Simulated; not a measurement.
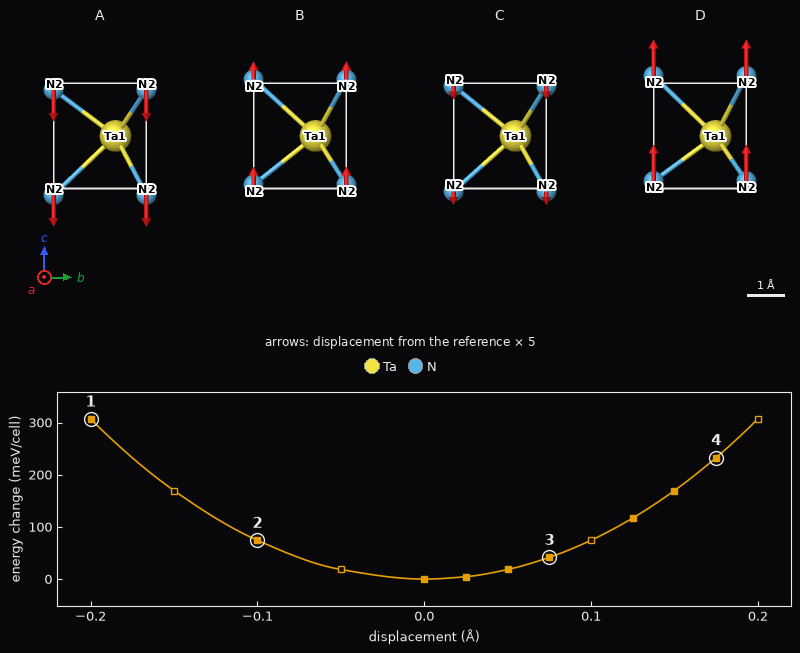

A scan of crystalline TaN (P-6m2): the whole N sublattice is shifted rigidly, towards the nearest copy of atom 2 (N) at 2.871 Å, all else fixed. The frames are shuffled; the numbered points of the plot belong to them. Hollow markers are points alike by symmetry, not computed again. A ball-and-stick model of the cell of the calculation, seen along the a axis. Red arrows: displacements from the reference.

Theory: DFT PBEsol, scalar-relativistic, plane waves, PAW. Settings: plane-wave cutoff 420 eV; k-point mesh 24 × 24 × 20; occupations gaussian; smearing width 0.15 eV; no spin polarisation. Energies (free energies at the smearing named) are counted from the relaxed crystal.

Which frame belongs to which numbered point?

Point 1 is frame D (the displacement −0.20 Å, 307 meV/cell); 2 is frame B (the displacement −0.10 Å, 74 meV/cell); 3 is frame C (the displacement 0.075 Å, 42 meV/cell); 4 is frame A (the displacement 0.175 Å, 233 meV/cell). The lowest computed point lies at the displacement 0.00 Å (0 meV/cell). A fit over the points gives a curvature at zero of about 15 eV/Å² per cell. The well is symmetric. At the highest point the shortest interatomic distance is 2.09 Å, against 2.22 Å in the reference. The distortion takes the space group from P-6m2 to P3m1.

Cost: 9 of the runs behind this (PBEsol single point; inputs of 2 atoms) took 7.2 to 18 s of wall time each (median 12 s), on one thread of Intel Xeon 6975P-C (Granite Rapids). Launch command: `dft run input.yaml --threads 1 --pin off --max-ram 2560MiB --backend cpu --events-out ev --progress --plain --runs-dir out`. The hosts were shared with other jobs. The program was a development build.
